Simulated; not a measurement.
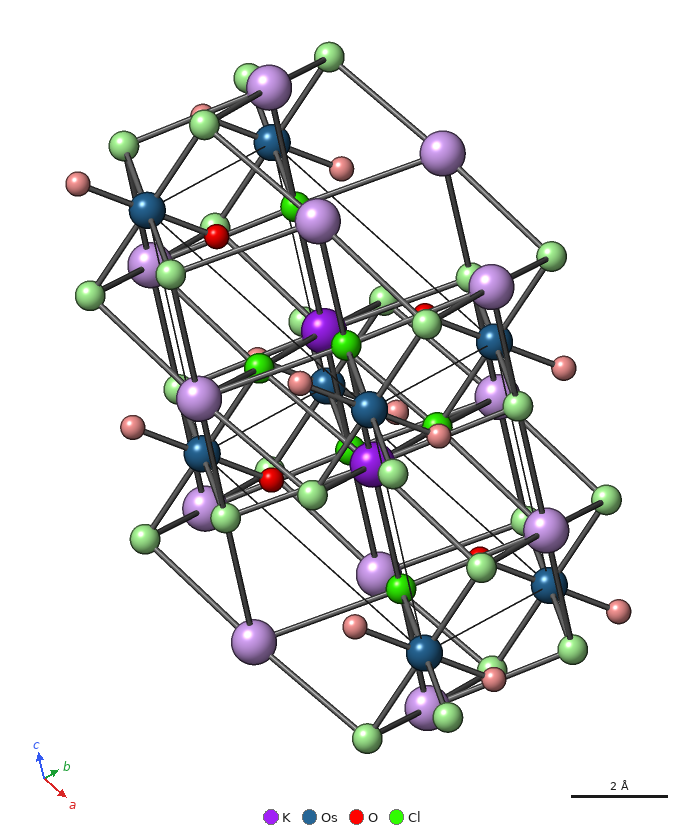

View slightly off an axis, drawn as a ball-and-stick model. The simulation cell is drawn as a box. Bonded atoms from the next cells complete the picture, in fainter colours.

```
CELL_PARAMETERS angstrom
-3.47507 3.47507 4.35042
3.47507 -3.47507 4.35042
3.47507 3.47507 -4.35042
ATOMIC_POSITIONS crystal
K 0.75000 0.25000 0.50000
K 0.25000 0.75000 0.50000
Os 0.00000 0.00000 0.00000
O 0.19990 0.19990 0.00000
O 0.80010 0.80010 0.00000
Cl 0.24060 0.24060 0.48120
Cl 0.24060 0.75940 0.00000
Cl 0.75940 0.75940 0.51880
Cl 0.75940 0.24060 0.00000
```

Computational set-up: DFT, PAW plane waves, PBE, cutoff 420 eV, k-grid 5×5×5, Fermi-Dirac smearing of 0.1 eV, no spin polarisation.

Q: What does a Bader analysis give?

A: K +0.87 e; Os +2.02 e; Cl -0.55 e; O -0.78 e.

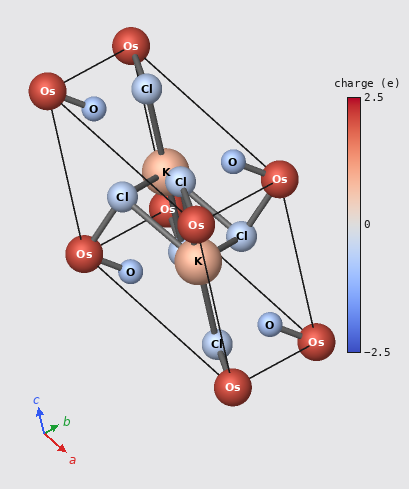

The atoms coloured by those charges.

The structure is a structure as deposited in the Crystallography Open Database, scaled to 98.3 % of the listed volume; no relaxation was done. It was the input of a calculation with the program.

Timing: the run behind this (9 atoms in its input) took 85 s on one thread (processor not recorded). The program was a development build.
